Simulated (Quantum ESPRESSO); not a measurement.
Single-point calculation, with input and output: MoS2

MoS2 (P-6m2, 3 atoms in the cell), computed with Kohn-Sham DFT of a periodic cell, PBE, SG15 PBE 1.2, no spin polarisation (Quantum ESPRESSO 7.5).

The structure derives from a Materials Project entry.

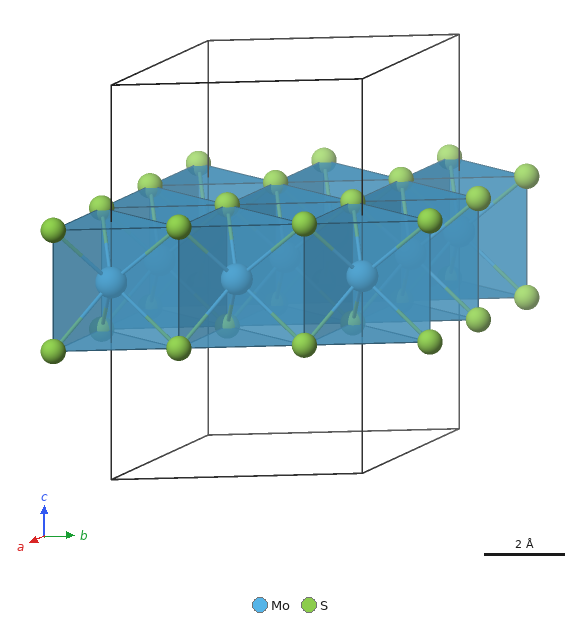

Fig. 1: The structure as given in the input (polyhedral view of the 2 × 2 repeat of the cell, with the vacuum cut short, seen slightly off an axis; polyhedra are completed across the faces of the cell).

Input:
```
&CONTROL
  calculation = 'scf'
  prefix = 'pwscf'
  outdir = './tmp'
  pseudo_dir = './pseudo'
  tprnfor = .true.
  tstress = .true.
  disk_io = 'nowf'
/
&SYSTEM
  ibrav = 0
  nat = 3
  ntyp = 2
  ecutwfc = 70
  nbnd = 20
  occupations = 'smearing'
  smearing = 'fd'
  degauss = 0.00367493
/
&ELECTRONS
  conv_thr = 6d-10
  electron_maxstep = 120
  mixing_beta = 0.5
/
ATOMIC_SPECIES
Mo    95.9500 Mo_ONCV_PBE-1.2.upf
S     32.0600 S_ONCV_PBE-1.2.upf
CELL_PARAMETERS angstrom
   3.1841260822    0.0000000000    0.0000000000
  -1.5920630411    2.7575340760    0.0000000000
   0.0000000000    0.0000000000   17.3345999500
ATOMIC_POSITIONS crystal
Mo     0.0000000000    0.0000000000    0.0000000000
S      0.3333333333    0.6666666667    0.9105070200
S      0.3333333333    0.6666666667    0.0894929800
K_POINTS automatic
6 6 2 0 0 0
```

Command:
```bash
OMP_NUM_THREADS=1 mpirun -n 4 pw.x -nk 2 -in pw.in > pw.out
```

The program's output:
```
This program is part of the open-source Quantum ESPRESSO suite
     for quantum simulation of materials; please cite
         "P. Giannozzi et al., J. Phys.:Condens. Matter 21 395502 (2009);
         "P. Giannozzi et al., J. Phys.:Condens. Matter 29 465901 (2017);
         "P. Giannozzi et al., J. Chem. Phys. 152 154105 (2020);
          URL
     in publications or presentations arising from this work. More details at

     Message from routine setup:
     using ibrav=0 with symmetry is DISCOURAGED, use correct ibrav instead

     K-points division:     npool     =       2
     Subspace diagonalization in iterative solution of the eigenvalue problem:
     a serial algorithm will be used

     --------------------
     sticks:   dense  smooth     PW     G-vecs:    dense   smooth      PW
     Min         345     345     99                40533    40533    6453
     Max         346     346    100                40540    40540    6476
     Sum         691     691    199                81073    81073   12929

     Using Slab Decomposition

     bravais-lattice index     =            0
     lattice parameter (alat)  =       6.0171  a.u.
     unit-cell volume          =    1027.1209 (a.u.)^3
     number of atoms/cell      =            3
     number of atomic types    =            2
     number of electrons       =        26.00
     number of Kohn-Sham states=           20
     kinetic-energy cutoff     =      70.0000  Ry
     charge density cutoff     =     280.0000  Ry
     scf convergence threshold =      6.0E-10
     mixing beta               =       0.5000
     number of iterations used =            8  plain     mixing
     Exchange-correlation= PBE
                           (   1   4   3   4   0   0   0)

     celldm(1)=   6.017126  celldm(2)=   0.000000  celldm(3)=   0.000000
     celldm(4)=   0.000000  celldm(5)=   0.000000  celldm(6)=   0.000000

     crystal axes: (cart. coord. in units of alat)
               a(1) = (   1.000000   0.000000   0.000000 )
               a(2) = (  -0.500000   0.866025   0.000000 )
               a(3) = (   0.000000   0.000000   5.444068 )

     reciprocal axes: (cart. coord. in units 2 pi/alat)
               b(1) = (  1.000000  0.577350 -0.000000 )
               b(2) = (  0.000000  1.154701  0.000000 )
               b(3) = (  0.000000 -0.000000  0.183686 )

     PseudoPot. # 1 for Mo read from file:
     Mo_ONCV_PBE-1.2.upf
     Pseudo is Norm-conserving, Zval = 14.0
     Generated using ONCVPSP code by D. R. Hamann
     Using radial grid of  602 points,  6 beta functions with:
                l(1) =   0
                l(2) =   0
                l(3) =   1
                l(4) =   1
                l(5) =   2
                l(6) =   2

     PseudoPot. # 2 for S  read from file:
     S_ONCV_PBE-1.2.upf
     Pseudo is Norm-conserving, Zval =  6.0
     Generated using ONCVPSP code by D. R. Hamann
     Using radial grid of  602 points,  4 beta functions with:
                l(1) =   0
                l(2) =   0
                l(3) =   1
                l(4) =   1

     atomic species   valence    mass     pseudopotential
     Mo               14.00    95.95000     Mo( 1.00)
     S                 6.00    32.06000     S ( 1.00)

     12 Sym. Ops. (no inversion) found

   Cartesian axes

     site n.     atom                  positions (alat units)
         1        Mo     tau(   1) = (   0.0000000   0.0000000   0.0000000  )
         2        S      tau(   2) = (  -0.0000000   0.5773503   4.9568624  )
         3        S      tau(   3) = (  -0.0000000   0.5773503   0.4872059  )

     number of k points=    14  Fermi-Dirac smearing, width (Ry)=  0.0037
                       cart. coord. in units 2pi/alat
        k(    1) = (   0.0000000   0.0000000   0.0000000), wk =   0.0277778
        k(    2) = (   0.0000000   0.0000000  -0.0918431), wk =   0.0277778
        k(    3) = (   0.0000000   0.1924501   0.0000000), wk =   0.1666667
        k(    4) = (   0.0000000   0.1924501  -0.0918431), wk =   0.1666667
        k(    5) = (   0.0000000   0.3849002   0.0000000), wk =   0.1666667
        k(    6) = (   0.0000000   0.3849002  -0.0918431), wk =   0.1666667
        k(    7) = (   0.0000000  -0.5773503   0.0000000), wk =   0.0833333
        k(    8) = (   0.0000000  -0.5773503  -0.0918431), wk =   0.0833333
        k(    9) = (   0.1666667   0.2886751   0.0000000), wk =   0.1666667
        k(   10) = (   0.1666667   0.2886751  -0.0918431), wk =   0.1666667
        k(   11) = (   0.1666667   0.4811252   0.0000000), wk =   0.3333333
        k(   12) = (   0.1666667   0.4811252  -0.0918431), wk =   0.3333333
        k(   13) = (   0.3333333   0.5773503   0.0000000), wk =   0.0555556
        k(   14) = (   0.3333333   0.5773503  -0.0918431), wk =   0.0555556

     Dense  grid:    81073 G-vectors     FFT dimensions: (  36,  36, 180)

     Initial potential from superposition of free atoms

     starting charge      25.8886, renormalised to      26.0000

     negative rho (up, down):  2.717E-04 0.000E+00
     Starting wfcs are random

     Self-consistent Calculation

     iteration #  1     ecut=    70.00 Ry     beta= 0.50
     Davidson diagonalization with overlap
     ethr =  1.00E-02,  avg # of iterations = 10.6

     Threshold (ethr) on eigenvalues was too large:
     Diagonalizing with lowered threshold

     Davidson diagonalization with overlap
     ethr =  3.84E-04,  avg # of iterations =  2.6

     negative rho (up, down):  7.514E-05 0.000E+00

     total energy              =    -178.23287340 Ry
     estimated scf accuracy    <       0.09210226 Ry

     iteration #  2     ecut=    70.00 Ry     beta= 0.50
     Davidson diagonalization with overlap
     ethr =  3.54E-04,  avg # of iterations =  2.4

     negative rho (up, down):  3.613E-05 0.000E+00

     total energy              =    -178.24755329 Ry
     estimated scf accuracy    <       0.01984371 Ry

     iteration #  3     ecut=    70.00 Ry     beta= 0.50
     Davidson diagonalization with overlap
     ethr =  7.63E-05,  avg # of iterations =  4.6

     negative rho (up, down):  2.286E-05 0.000E+00

     total energy              =    -178.24929024 Ry
     estimated scf accuracy    <       0.03264794 Ry

     iteration #  4     ecut=    70.00 Ry     beta= 0.50
     Davidson diagonalization with overlap
     ethr =  7.63E-05,  avg # of iterations =  2.2

     negative rho (up, down):  1.306E-06 0.000E+00

     total energy              =    -178.25379563 Ry
     estimated scf accuracy    <       0.00098699 Ry

     iteration #  5     ecut=    70.00 Ry     beta= 0.50
     Davidson diagonalization with overlap
     ethr =  3.80E-06,  avg # of iterations =  5.5

     negative rho (up, down):  3.485E-07 0.000E+00

     total energy              =    -178.25386771 Ry
     estimated scf accuracy    <       0.00005983 Ry

     iteration #  6     ecut=    70.00 Ry     beta= 0.50
     Davidson diagonalization with overlap
     ethr =  2.30E-07,  avg # of iterations =  2.0

     total energy              =    -178.25388077 Ry
     estimated scf accuracy    <       0.00000270 Ry

     iteration #  7     ecut=    70.00 Ry     beta= 0.50
     Davidson diagonalization with overlap
     ethr =  1.04E-08,  avg # of iterations =  3.2

     total energy              =    -178.25388148 Ry
     estimated scf accuracy    <       0.00000022 Ry

     iteration #  8     ecut=    70.00 Ry     beta= 0.50
     Davidson diagonalization with overlap
     ethr =  8.41E-10,  avg # of iterations =  2.7

     total energy              =    -178.25388156 Ry
     estimated scf accuracy    <       0.00000001 Ry

     iteration #  9     ecut=    70.00 Ry     beta= 0.50
     Davidson diagonalization with overlap
     ethr =  5.09E-11,  avg # of iterations =  2.6

     total energy              =    -178.25388156 Ry
     estimated scf accuracy    <          2.0E-09 Ry

     iteration # 10     ecut=    70.00 Ry     beta= 0.50
     Davidson diagonalization with overlap
     ethr =  7.73E-12,  avg # of iterations =  2.4

     End of self-consistent calculation

          k = 0.0000 0.0000 0.0000 ( 10047 PWs)   bands (ev):

   -61.0926 -35.2421 -35.0409 -35.0409 -14.3480 -13.0033  -5.8601  -2.9079
    -2.9079  -1.9612  -1.7796  -1.7796  -0.1845   2.5462   2.5462   2.8128
     2.8128   5.1632   5.4895   5.9954

          k = 0.0000 0.0000-0.0918 ( 10012 PWs)   bands (ev):

   -61.0926 -35.2421 -35.0409 -35.0409 -14.3480 -13.0033  -5.8601  -2.9079
    -2.9079  -1.9612  -1.7796  -1.7796  -0.1845   2.5462   2.5462   2.8128
     2.8128   5.2739   5.3054   6.1084

          k = 0.0000 0.1925 0.0000 ( 10116 PWs)   bands (ev):

   -61.0833 -35.2233 -35.1360 -35.0626 -13.9551 -12.8480  -5.4547  -3.6460
    -3.1516  -2.4987  -2.3271  -1.2897  -0.4878   2.1146   2.3637   2.4230
     3.1438   5.7626   6.0141   6.9905

          k = 0.0000 0.1925-0.0918 ( 10106 PWs)   bands (ev):

   -61.0833 -35.2233 -35.1360 -35.0626 -13.9551 -12.8480  -5.4547  -3.6460
    -3.1516  -2.4987  -2.3271  -1.2897  -0.4878   2.1147   2.3637   2.4230
     3.1438   5.8398   5.8973   7.1657

          k = 0.0000 0.3849 0.0000 ( 10158 PWs)   bands (ev):

   -61.0646 -35.3219 -35.1856 -35.1056 -13.0464 -12.4952  -5.5019  -4.4097
    -4.1411  -3.1226  -1.8154  -1.6456  -1.1909   1.9880   2.1413   3.1935
     3.8970   6.9907   7.2973   7.7056

          k = 0.0000 0.3849-0.0918 ( 10154 PWs)   bands (ev):

   -61.0646 -35.3219 -35.1856 -35.1056 -13.0464 -12.4952  -5.5019  -4.4097
    -4.1411  -3.1226  -1.8154  -1.6456  -1.1909   1.9880   2.1413   3.1935
     3.8970   7.0315   7.2245   7.7186

          k = 0.0000-0.5774 0.0000 ( 10182 PWs)   bands (ev):

   -61.0552 -35.4128 -35.1666 -35.1270 -12.4908 -12.2902  -6.0123  -5.0068
    -4.3139  -3.4404  -2.0642  -1.2393  -0.8540   1.9918   2.5181   3.6832
     4.1270   5.9743   7.7383   8.0674

          k = 0.0000-0.5774-0.0918 ( 10156 PWs)   bands (ev):

   -61.0552 -35.4128 -35.1666 -35.1270 -12.4908 -12.2902  -6.0123  -5.0068
    -4.3139  -3.4404  -2.0642  -1.2393  -0.8540   1.9918   2.5181   3.6833
     4.1270   5.9744   7.7382   8.0683

          k = 0.1667 0.2887 0.0000 ( 10160 PWs)   bands (ev):

   -61.0693 -35.2584 -35.1951 -35.1129 -13.2962 -12.5864  -5.1954  -4.0689
    -3.9221  -3.4253  -2.2343  -1.2507  -1.0188   1.7480   2.2604   2.4650
     3.9795   6.7456   6.9843   8.0158

          k = 0.1667 0.2887-0.0918 ( 10156 PWs)   bands (ev):

   -61.0693 -35.2584 -35.1951 -35.1129 -13.2962 -12.5864  -5.1954  -4.0689
    -3.9221  -3.4253  -2.2343  -1.2507  -1.0188   1.7480   2.2604   2.4649
     3.9795   6.8461   6.8509   8.1197

          k = 0.1667 0.4811 0.0000 ( 10174 PWs)   bands (ev):

   -61.0552 -35.3665 -35.1752 -35.1667 -12.5106 -12.2728  -5.5561  -5.1362
    -4.0729  -3.4397  -2.5996  -1.9084  -0.7456   1.9844   2.5547   3.1631
     4.2389   6.8420   8.4173   8.4542

          k = 0.1667 0.4811-0.0918 ( 10178 PWs)   bands (ev):

   -61.0552 -35.3665 -35.1752 -35.1667 -12.5106 -12.2728  -5.5561  -5.1362
    -4.0729  -3.4397  -2.5996  -1.9084  -0.7456   1.9844   2.5547   3.1630
     4.2389   6.8423   8.4333   8.4337

          k = 0.3333 0.5774 0.0000 ( 10194 PWs)   bands (ev):

   -61.0505 -35.3220 -35.2777 -35.1572 -12.2270 -12.1344  -5.6659  -4.8223
    -4.3091  -3.8014  -3.0900  -2.3518  -0.2620   1.4034   2.9000   3.3343
     4.6543   7.0292   7.4627   9.4225

          k = 0.3333 0.5774-0.0918 ( 10206 PWs)   bands (ev):

   -61.0505 -35.3220 -35.2777 -35.1572 -12.2270 -12.1344  -5.6659  -4.8223
    -4.3091  -3.8014  -3.0900  -2.3518  -0.2620   1.4034   2.9000   3.3343
     4.6543   7.0291   7.4627   9.4217

     the Fermi energy is     0.6012 ev

!    total energy              =    -178.25388156 Ry
     estimated scf accuracy    <          2.9E-11 Ry
     smearing contrib. (-TS)   =      -0.00000000 Ry
     internal energy E=F+TS    =    -178.25388156 Ry

     The total energy is F=E-TS. E is the sum of the following terms:
     one-electron contribution =    -904.32885131 Ry
     hartree contribution      =     452.52866212 Ry
     xc contribution           =     -24.70827571 Ry
     ewald contribution        =     298.25458333 Ry

     convergence has been achieved in  10 iterations

     Forces acting on atoms (cartesian axes, Ry/au):

     atom    1 type  1   force =     0.00000000    0.00000000    0.00000000
     atom    2 type  2   force =     0.00000000    0.00000000   -0.00981382
     atom    3 type  2   force =     0.00000000    0.00000000    0.00981382

     Total force =     0.013879     Total SCF correction =     0.000008

     Computing stress (Cartesian axis) and pressure

          total   stress  (Ry/bohr**3)                   (kbar)     P=        4.68
   0.00002043   0.00000000   0.00000000            3.01        0.00        0.00
   0.00000000   0.00002043  -0.00000000            0.00        3.01       -0.00
  -0.00000000  -0.00000000   0.00005452           -0.00       -0.00        8.02

=------------------------------------------------------------------------------=
   JOB DONE.
=------------------------------------------------------------------------------=
```

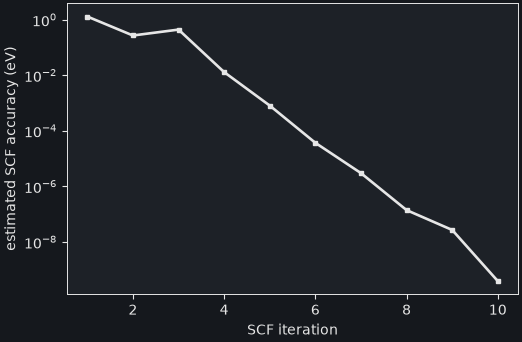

Fig. 2: Convergence of the self-consistent field: estimated SCF accuracy against the iteration. The field takes 10 iterations in all.

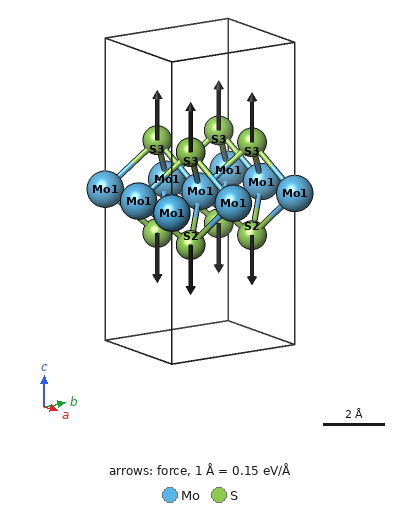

Fig. 3: Forces on the atoms as black arrows (ball-and-stick view of the 2 × 2 repeat of the cell, with the vacuum cut short, seen slightly off an axis; atoms are numbered from 1 in the order of the input). The largest act on S2, S3 (0.25 eV/Å). The geometry is not a stationary point of this energy.

Results in brief:

```tsv
quantity	value
outcome	converged
space group (tolerance 0.01 Å)	P-6m2 (187)
electrons treated	26
free energy	−2425.2676 eV
Fermi energy	0.601 eV
gap on the k-point mesh	1.59 eV
pressure	0.47 GPa
largest force (length of the vector)	0.252 eV/Å
hardware	4 threads of AMD EPYC (Zen 3), 189 GiB of memory available, shared host
wall time	34 s (CPU time 2.1 min)
peak memory	0.4 GiB
```

Notes on the run: negative rho.
